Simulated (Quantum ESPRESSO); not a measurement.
**Run report: Y, band-structure run (part 2 of 2)**

Y (P6₃/mmc, 4 atoms in the cell); Kohn-Sham DFT of a periodic cell, PBEsol, GBRV 1.5 PBEsol, no spin polarisation (Quantum ESPRESSO 7.5); cutoff 612.26 eV, 8×8×3 k-mesh, fermi-dirac of 0.05 eV. The structure derives from a Materials Project entry.

Geometry of the input (Å; fractional positions):
```
3.6425  0.0000  0.0000
-1.8213  3.1545  0.0000
0.0000  0.0000  11.8441
Y  0.6667  0.3333  0.7500
Y  0.0000  0.0000  0.5000
Y  0.3333  0.6667  0.2500
Y  0.0000  0.0000  0.0000
```

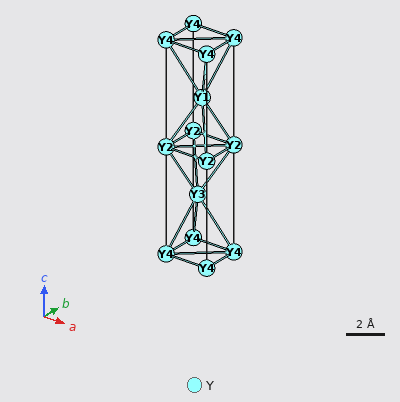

Figure 1. The input geometry (ball-and-stick view of the cell of the calculation, seen slightly off an axis; atoms are numbered from 1 in the order of the input). An atom can appear more than once, as a periodic image.

What the program printed, continued:
```
     iteration # 10     ecut=    45.00 Ry     beta= 0.50
     Davidson diagonalization with overlap
     ethr =  7.48E-12,  avg # of iterations =  3.6

     total energy              =    -370.61522014 Ry
     estimated scf accuracy    <          1.5E-09 Ry

     iteration # 11     ecut=    45.00 Ry     beta= 0.50
     Davidson diagonalization with overlap
     ethr =  3.40E-12,  avg # of iterations =  2.0

     End of self-consistent calculation

          k = 0.0000 0.0000 0.0000 (  4709 PWs)   bands (ev):

   -33.6327 -33.6117 -33.5966 -33.5754 -13.8773 -13.6489 -13.6198 -13.4542
   -13.4542 -13.4240 -13.4240 -13.4173 -13.4173 -13.3868 -13.3868 -13.3790
     4.4041   5.7172   5.7263   7.1467   9.6005   9.7775   9.8278  10.6500
    10.6502  10.7092  10.7092  10.8068  11.0326  11.0328  11.1366

          k = 0.0000 0.0000 0.1191 (  4728 PWs)   bands (ev):

   -33.6291 -33.6198 -33.5884 -33.5790 -13.8456 -13.7579 -13.5077 -13.4498
   -13.4498 -13.4377 -13.4377 -13.4139 -13.4035 -13.4035 -13.3913 -13.3913
     4.5690   5.0371   6.4527   6.9768   9.5235   9.5306  10.2344  10.6374
    10.7075  10.7078  10.7584  10.7585  10.9552  10.9553  11.0292

          k = 0.0000 0.1678 0.0000 (  4693 PWs)   bands (ev):

   -33.6257 -33.6065 -33.5914 -33.5720 -13.8531 -13.6568 -13.6315 -13.5077
   -13.4715 -13.4635 -13.4569 -13.4411 -13.4369 -13.4303 -13.3954 -13.3881
     4.7269   6.0007   6.0094   7.4656   9.3265   9.5806   9.7523  10.2442
    10.3836  10.4619  10.9125  10.9160  11.0184  11.2324  11.3123

          k = 0.0000 0.1678 0.1191 (  4704 PWs)   bands (ev):

   -33.6225 -33.6139 -33.5840 -33.5753 -13.8256 -13.7499 -13.5398 -13.4999
   -13.4871 -13.4665 -13.4624 -13.4528 -13.4306 -13.4143 -13.4034 -13.4005
     4.8851   5.3363   6.7384   7.2855   9.2800   9.3529  10.0115  10.2390
    10.4222  10.5892  10.8995  10.9601  10.9651  11.0105  11.1836

          k = 0.0000 0.3355 0.0000 (  4701 PWs)   bands (ev):

   -33.6083 -33.5940 -33.5789 -33.5645 -13.7916 -13.7062 -13.7052 -13.6280
   -13.5892 -13.5180 -13.5112 -13.4973 -13.4679 -13.4614 -13.4175 -13.4145
     5.5983   6.6835   6.6913   8.1566   8.8021   9.2263   9.4983   9.4995
     9.9268   9.9566  10.7983  10.9583  11.0707  11.5071  11.6407

          k = 0.0000 0.3355 0.1191 (  4682 PWs)   bands (ev):

   -33.6058 -33.5992 -33.5737 -33.5671 -13.7811 -13.7501 -13.6617 -13.6168
   -13.6002 -13.5550 -13.5051 -13.4882 -13.4591 -13.4410 -13.4259 -13.4238
     5.7299   6.1096   7.3612   7.9395   8.8239   9.0160   9.4817   9.6356
     9.9926  10.0904  10.6980  10.8225  11.1444  11.3384  11.7573

          k = 0.0000 0.5033 0.0000 (  4674 PWs)   bands (ev):

   -33.5893 -33.5815 -33.5663 -33.5584 -13.8195 -13.8172 -13.7447 -13.7206
   -13.6876 -13.5492 -13.5477 -13.5004 -13.4987 -13.4922 -13.4495 -13.4409
     6.6917   7.2401   7.2912   8.2362   8.5321   8.8130   9.0020   9.3055
    10.0094  10.1106  10.5013  10.7001  10.7568  11.8083  11.8228

          k = 0.0000 0.5033 0.1191 (  4671 PWs)   bands (ev):

   -33.5878 -33.5840 -33.5637 -33.5600 -13.8173 -13.7947 -13.7773 -13.7453
   -13.6366 -13.5762 -13.5421 -13.5226 -13.4817 -13.4681 -13.4579 -13.4482
     6.7646   6.9677   7.6302   8.0311   8.5286   8.6949   9.1856   9.3138
    10.1420  10.1580  10.4408  10.5731  10.8823  11.2477  12.4966

          k = 0.0000-0.6710 0.0000 (  4672 PWs)   bands (ev):

   -33.5805 -33.5763 -33.5611 -33.5569 -13.8703 -13.8603 -13.7935 -13.7730
   -13.6124 -13.5927 -13.5645 -13.5113 -13.5048 -13.4969 -13.4652 -13.4508
     7.1865   7.3511   7.7926   7.8572   8.5411   8.6095   8.7532   9.3982
     9.8015  10.3117  10.6255  10.7179  10.7854  11.8301  11.8312

          k = 0.0000-0.6710 0.1191 (  4674 PWs)   bands (ev):

   -33.5796 -33.5775 -33.5598 -33.5578 -13.8574 -13.8479 -13.8115 -13.7971
   -13.5941 -13.5814 -13.5571 -13.5366 -13.4966 -13.4794 -13.4783 -13.4585
     7.2921   7.4063   7.6859   7.7040   8.4354   8.5324   9.0668   9.3516
    10.0282  10.4270  10.4616  10.6953  10.7643  11.1735  12.6892

          k = 0.1453 0.2516 0.0000 (  4683 PWs)   bands (ev):

   -33.6135 -33.5977 -33.5826 -33.5666 -13.8089 -13.6864 -13.6725 -13.5847
   -13.5520 -13.5185 -13.4999 -13.4713 -13.4613 -13.4571 -13.4244 -13.4045
     5.3294   6.4976   6.5054   8.0156   8.9545   9.3080   9.6475   9.6920
     9.9301   9.9617  10.9398  11.0285  11.1435  11.3031  11.4429

          k = 0.1453 0.2516 0.1191 (  4695 PWs)   bands (ev):

   -33.6107 -33.6035 -33.5767 -33.5694 -13.7917 -13.7446 -13.6153 -13.5750
   -13.5674 -13.5424 -13.4946 -13.4746 -13.4482 -13.4478 -13.4268 -13.4132
     5.4716   5.8810   7.2164   7.8056   8.9579   9.1295   9.5839   9.7741
    10.0661  10.1153  10.7538  10.8818  11.2216  11.3689  11.5006

          k = 0.1453 0.4194 0.0000 (  4690 PWs)   bands (ev):

   -33.5952 -33.5851 -33.5700 -33.5599 -13.7692 -13.7635 -13.7261 -13.6879
   -13.6774 -13.5605 -13.5309 -13.5153 -13.5031 -13.4783 -13.4607 -13.4361
     6.3599   7.1973   7.2075   8.5300   8.5748   9.0770   9.1379   9.3120
     9.7085   9.8167  10.4584  10.6813  10.8091  11.4406  12.0337

          k = 0.1453 0.4194 0.1191 (  4685 PWs)   bands (ev):

   -33.5933 -33.5886 -33.5666 -33.5618 -13.7764 -13.7577 -13.7334 -13.6961
   -13.6395 -13.5814 -13.5368 -13.5256 -13.4972 -13.4763 -13.4514 -13.4372
     6.4601   6.7517   7.7403   8.2437   8.7087   8.9379   9.1584   9.3176
     9.7920   9.8973  10.3989  10.5261  11.0240  11.3344  11.9860

          k = 0.1453 0.5871 0.0000 (  4689 PWs)   bands (ev):

   -33.5805 -33.5763 -33.5611 -33.5568 -13.8405 -13.8313 -13.7659 -13.7495
   -13.6463 -13.5913 -13.5774 -13.5583 -13.5127 -13.4849 -13.4750 -13.4695
     7.3092   7.5457   7.7323   8.2705   8.6118   8.6541   8.9180   9.3118
     9.6977   9.8949  10.3665  10.4286  10.8486  11.7036  11.9322

          k = 0.1453 0.5871 0.1191 (  4673 PWs)   bands (ev):

   -33.5796 -33.5775 -33.5598 -33.5577 -13.8296 -13.8191 -13.7852 -13.7729
   -13.6177 -13.5975 -13.5669 -13.5514 -13.5244 -13.5044 -13.4695 -13.4638
     7.3706   7.5027   7.8004   8.0738   8.5395   8.7112   9.0291   9.2395
     9.9221  10.0193  10.2582  10.3056  10.9499  11.2838  12.4202

          k = 0.2906 0.5033 0.0000 (  4663 PWs)   bands (ev):

   -33.5806 -33.5763 -33.5611 -33.5568 -13.7952 -13.7886 -13.7434 -13.7114
   -13.6863 -13.6395 -13.5715 -13.5714 -13.5417 -13.5195 -13.4730 -13.4678
     7.4216   7.8508   7.8513   8.4262   8.6802   8.7218   9.2347   9.3257
     9.5000   9.6461   9.8331  10.2084  11.0816  11.1029  12.4184

          k = 0.2906 0.5033 0.1191 (  4684 PWs)   bands (ev):

   -33.5797 -33.5775 -33.5598 -33.5577 -13.7838 -13.7793 -13.7595 -13.7482
   -13.6430 -13.6302 -13.5840 -13.5685 -13.5538 -13.5272 -13.4672 -13.4646
     7.4687   7.6141   8.1228   8.3331   8.7783   8.8217   9.0485   9.0626
     9.6771   9.7775   9.8867  10.1086  11.1509  11.1830  12.1315

          k = 0.2906 0.6710 0.0000 (  4662 PWs)   bands (ev):

   -33.5735 -33.5726 -33.5574 -33.5565 -13.8024 -13.7877 -13.7368 -13.7336
   -13.6879 -13.6646 -13.6300 -13.5751 -13.5716 -13.5193 -13.5026 -13.4632
     8.0429   8.1272   8.4301   8.4388   8.6118   8.6774   8.9971   9.1292
     9.3141   9.3665   9.9112  10.0767  11.1855  11.4641  12.2551

          k = 0.2906 0.6710 0.1191 (  4671 PWs)   bands (ev):

   -33.5733 -33.5728 -33.5572 -33.5567 -13.7916 -13.7858 -13.7515 -13.7452
   -13.6701 -13.6622 -13.6364 -13.5993 -13.5433 -13.5194 -13.4942 -13.4759
     8.1102   8.1697   8.3294   8.3407   8.6617   8.7806   8.8644   8.9141
     9.5747   9.6297   9.8418   9.9363  11.2567  11.4139  12.2140

     the Fermi energy is     9.0487 ev

!    total energy              =    -370.61522014 Ry
     estimated scf accuracy    <          4.5E-11 Ry
     smearing contrib. (-TS)   =      -0.00445658 Ry
     internal energy E=F+TS    =    -370.61076356 Ry

     The total energy is F=E-TS. E is the sum of the following terms:
     one-electron contribution =     -87.56124263 Ry
     hartree contribution      =      53.75191473 Ry
     xc contribution           =    -108.51430297 Ry
     ewald contribution        =    -228.28713269 Ry

     convergence has been achieved in  11 iterations

     Forces acting on atoms (cartesian axes, Ry/au):

     atom    1 type  1   force =    -0.00000000   -0.00000000    0.00000000
     atom    2 type  1   force =    -0.00000000    0.00000000    0.00000000
     atom    3 type  1   force =     0.00000000    0.00000000    0.00000000
     atom    4 type  1   force =     0.00000000    0.00000000    0.00000000

     Total force =     0.000000     Total SCF correction =     0.000000

     Computing stress (Cartesian axis) and pressure

          total   stress  (Ry/bohr**3)                   (kbar)     P=      -35.33
  -0.00022752   0.00000000   0.00000000          -33.47        0.00        0.00
   0.00000000  -0.00022752   0.00000000            0.00      -33.47        0.00
   0.00000000   0.00000000  -0.00026545            0.00        0.00      -39.05

=------------------------------------------------------------------------------=
   JOB DONE.
=------------------------------------------------------------------------------=
```

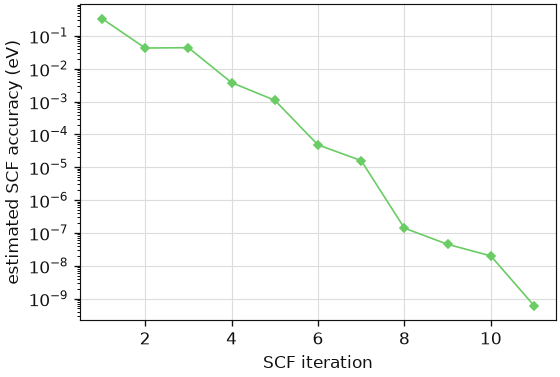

Figure 2. Convergence of the self-consistent field: estimated SCF accuracy against the iteration. The field takes 11 iterations in all.

Results in brief:

```tsv
quantity	value
outcome	converged
space group (tolerance 0.01 Å)	P6₃/mmc (194)
electrons treated	44
free energy	−5042.4770 eV
Fermi energy	9.049 eV
gap on the k-point mesh	none (metallic)
pressure	−3.53 GPa
largest force (length of the vector)	under 0.001 eV/Å
hardware	2 threads of Arm Neoverse V1, 24 GiB of memory available, shared host
wall time	3.1 min (CPU time 6.3 min)
peak memory	0.54 GiB
```

Further notes kept with the run: eigenvalues not converged.
